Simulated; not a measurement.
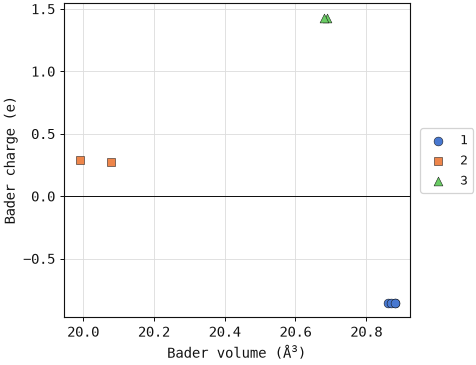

Bader charges of the atoms (positive: electrons lost), against the volumes of their basins.

Structure: CeInPd$_{2}$, space group P6_3/mmc, 8 atoms in the cell, a database entry, rescaled.

Method: DFT with PBE, PAW plane waves, U = 6.87 eV, J = 0.43 eV on Ce f, spin-polarised, 6×6×3 k mesh, 420 eV cutoff, Gaussian smearing of 0.021 eV.

Which number is which element?

1 is Pd; 2 is In; 3 is Ce. The Bader charges are Ce +1.43 e, In +0.28 e and Pd −0.85 e.

The run may have settled in a state above the lowest, so this need not be the ground state. Some starting moments didn't survive the run. The cell is at 9 GPa in this functional.

Time and hardware: the run behind this (8 atoms in its input) took 7.4 min (wall time) on one thread (processor not recorded). The program was a development build.
